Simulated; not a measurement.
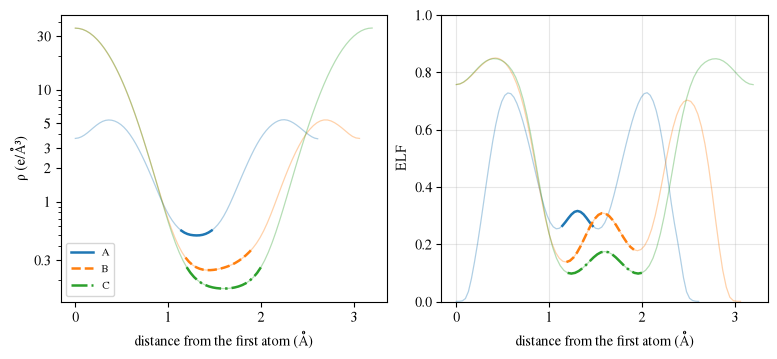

The picture shows: HfW2. Valence pseudo-density and electron localisation function along straight lines between neighbouring atoms. Thin, pale parts lie inside the atomic spheres.

Space group Fd-3m; changed on purpose from its base cell (volume × 0.91); computed pressure about 25 GPa in this cell.

The calculation used DFT PBE, scalar-relativistic, plane waves, PAW.

Core electrons are frozen (PAW), and the valence fields are smoothed inside the atomic spheres.

```xyz
24
Lattice="7.3830 0.0000 0.0000 0.0000 7.3830 0.0000 0.0000 0.0000 7.3830" Properties=species:S:1:pos:R:3 pbc="T T T"
Hf    0.0000    0.0000    0.0000
Hf    3.6915    3.6915    0.0000
Hf    3.6915    0.0000    3.6915
Hf    0.0000    3.6915    3.6915
Hf    1.8458    1.8458    1.8458
Hf    5.5373    5.5373    1.8458
Hf    5.5373    1.8458    5.5373
Hf    1.8458    5.5373    5.5373
W     4.6144    0.9229    0.9229
W     0.9229    4.6144    0.9229
W     0.9229    0.9229    4.6144
W     4.6144    4.6144    4.6144
W     4.6144    2.7686    2.7686
W     0.9229    6.4601    2.7686
W     0.9229    2.7686    6.4601
W     4.6144    6.4601    6.4601
W     6.4601    2.7686    0.9229
W     2.7686    6.4601    0.9229
W     2.7686    2.7686    4.6144
W     6.4601    6.4601    4.6144
W     6.4601    0.9229    2.7686
W     2.7686    4.6144    2.7686
W     2.7686    0.9229    6.4601
W     6.4601    4.6144    6.4601
```

Which curve belongs to which contact (Hf–Hf, Hf–W and W–W)? The first atom named is at distance zero.

Curve A: W–W (2.61 Å): the density is about 0.5 e/Å³ at the midpoint; the ELF is about 0.30 at the midpoint. Curve B: Hf–W (3.06 Å): ρ at the midpoint is about 0.25 e/Å³; the ELF is about 0.30 at the midpoint. Curve C: Hf–Hf (3.20 Å): ρ at the midpoint is about 0.17 e/Å³; the ELF is about 0.15 at the midpoint (no localised pair shows between them).

Run time: the PBE single point behind this (6 atoms in its input) needed 25 s of wall time on one thread of Arm Neoverse N1. The command was `dft run input.yaml --threads 1 --pin off --max-ram 2560MiB --backend cpu --events-out ev --progress --plain --runs-dir out`. The host was shared, and the program was a development build.
